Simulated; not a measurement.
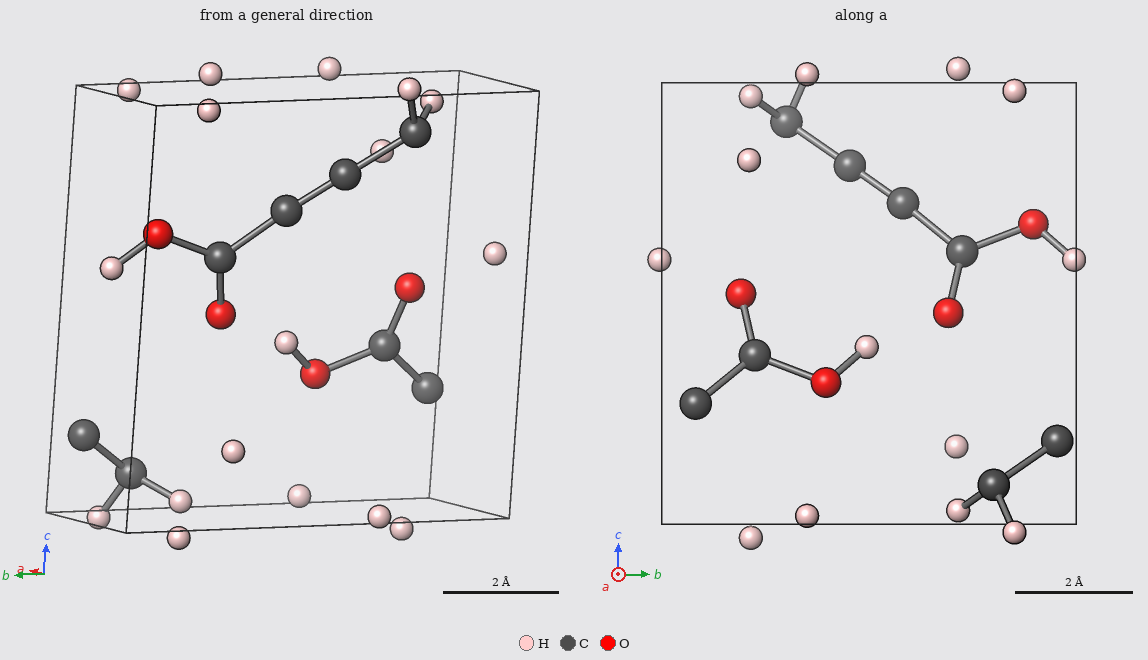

This ball-and-stick model is shown from a general direction and along the a axis. The wireframe shows the conventional unit cell.

Cell parameters: a = 3.873 Å, b = 7.148 Å, c = 7.750 Å, α = 90.00°, β = 100.86°, γ = 90.00°.

What composition does the cell have?

H2C2O. The cell holds 8 H, 8 C, 4 O, counting shared atoms by their share.

Which of the 230 space groups is it?

P2_1 (No. 4).

Does the bonding give isolated units, chains, sheets or a framework?

The bonds build separate H4C4O2 groups.

The structure was taken from a structure based on an entry of the Crystallography Open Database. The geometry comes from a coarse first relaxation with DFT PBE+D3(BJ), scalar-relativistic, plane waves, PAW.

Cost: the PBE+D3(BJ) cell relaxation behind this (20 atoms in its input) took 2.2 min of wall time on 4 threads of Arm Neoverse V1, with a peak memory of 0.77 GiB. The host was shared with other jobs. The program was a development build.
